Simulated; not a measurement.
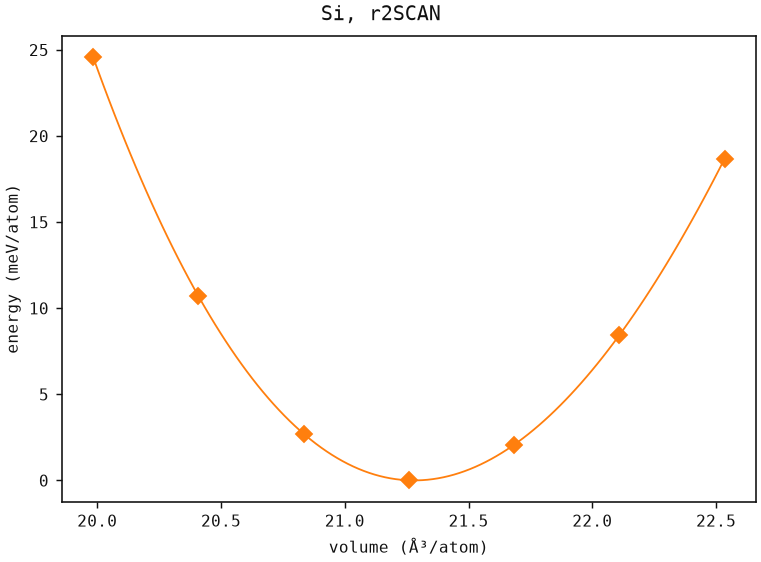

The figure shows the energy against volume for Si, space group I4/mmm (No. 139).

The given structure:
```
CELL_PARAMETERS angstrom
-3.32544 3.32544 1.92239
3.32544 -3.32544 1.92239
3.32544 3.32544 -1.92239
ATOMIC_POSITIONS crystal
Si 0.82120 0.17880 0.00000
Si 0.17880 0.82120 0.00000
Si 0.82120 0.82120 0.64240
Si 0.17880 0.17880 0.35760
```

Method: plane-wave DFT, no spin polarisation; energies at scaled volumes of the given cell, shape and fractions fixed, counted from the fit's minimum, third-order Birch-Murnaghan fit. Level: r2SCAN.

k mesh 8×8×8; occupations Fermi–Dirac; smearing width 0.05 eV; potentials built-in PAW; wave cutoff 500 eV; density cutoff 2000 eV.

From this curve and the settings, what does the calculation give for the pressure at the same points?

The pressure falls from 6.41 GPa at volume 19.98 Å³/atom to −4.53 GPa at 22.53 Å³/atom, and changes sign near 21.28 Å³/atom.

```json
{"volume (Å³/atom)": "19.98", "pressure (GPa)": "6.41"}
{"volume (Å³/atom)": "20.41", "pressure (GPa)": "4.08"}
{"volume (Å³/atom)": "20.83", "pressure (GPa)": "1.98"}
{"volume (Å³/atom)": "21.26", "pressure (GPa)": "0.09"}
{"volume (Å³/atom)": "21.68", "pressure (GPa)": "-1.62"}
{"volume (Å³/atom)": "22.11", "pressure (GPa)": "-3.15"}
{"volume (Å³/atom)": "22.53", "pressure (GPa)": "-4.53"}
```

Note: the atomic fractions, and in a volume scan the shape, are frozen while scaling, which makes layered, chain and framework solids too stiff.

A run of the r2SCAN equation of state behind this (4 atoms in its input) took 72 s of wall time on 2 threads of Arm Neoverse N1. The host was shared, and the program was a development build.
